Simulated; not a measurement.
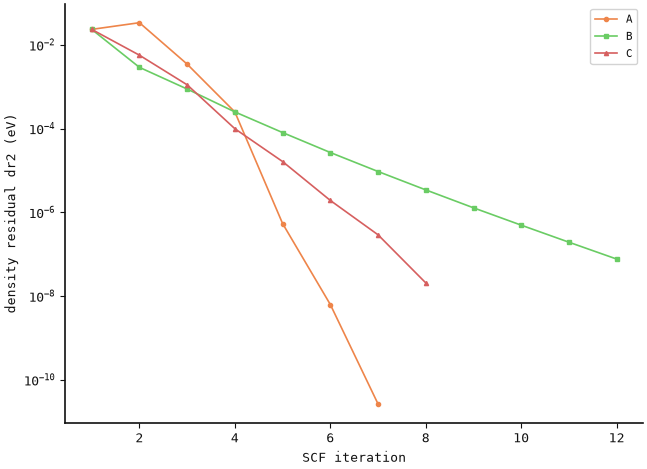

The same cell was run with different SCF settings; each curve is one run.
System: AgBr (Fm-3m, 2 atoms in the cell).
Method: DFT, r2SCAN, PAW, plane waves, scalar-relativistic; cutoff 500 eV, 6×6×6 k-mesh, Fermi–Dirac smearing of 0.02 eV.
All start from atomic densities corrected by a trained network.
Iteration limit: 60.

A: Broyden, beta 1.0, history 16, no preconditioner
B: linear mixing, beta 0.7, Kerker
C: Broyden, beta 0.5, preconditioner kerker

Which runs converged, and in how many iterations?

Answer. Run A converged in 7 iterations. Run C converged in 8 iterations. Run B converged in 12 iterations.

The converged runs agree in energy within 1 meV per atom.

Cost: 3 timed runs behind this (inputs of 2 atoms) needed 1.7 to 1.9 s of wall time each, on 2 threads of Arm Neoverse V2. The hosts were shared, and the program was a development build.
